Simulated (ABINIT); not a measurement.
System: I, space group Cmce (No. 64), 4 atoms in the primitive cell; a = 4.35 Å, b = 4.35 Å, c = 9.79 Å, α = 90.00°, β = 90.00°, γ = 66.76°. Run without spin-orbit coupling: PBE, JTH PAW PBE v2.0, 5×5×2 k mesh, 299 eV cutoff, Fermi-Dirac smearing of 0.05 eV (ABINIT 10.8.3 (patched build)). Run with it: PBE, JTH PAW PBE v2.0, 5×5×2 k mesh, 299 eV cutoff, Fermi-Dirac smearing of 0.05 eV (ABINIT). Neither carries moments.

Without spin-orbit coupling the direct gap is 1.39 eV at Γ.

What does spin-orbit coupling change near the gap?

Answer. The vertical gap goes from 1.39 to 1.27 eV at Γ.

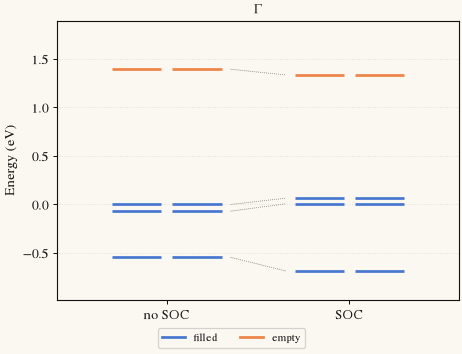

Levels at Γ, each bar one state with spin counted. Zero is the valence top without spin-orbit coupling, and the two sets are aligned on the mean of the six top valence states at Γ.

Forces of over 1 eV/Å show positions far from the minimum, so gaps and moduli don't describe the material at rest. LDA, GGA and most meta-GGA functionals understate gaps.

Wall times with 4 atoms in the input: PBE single point, 7.7 s on 4 MPI ranks of Intel Xeon 6975P-C (Granite Rapids); PBE single point with spin-orbit coupling, 91 s on one thread of Arm Neoverse V1. Launch command of the longer: `abinit run.abi > log 2>&1`. Each time covers all that its run computed. The hosts were shared with other jobs.
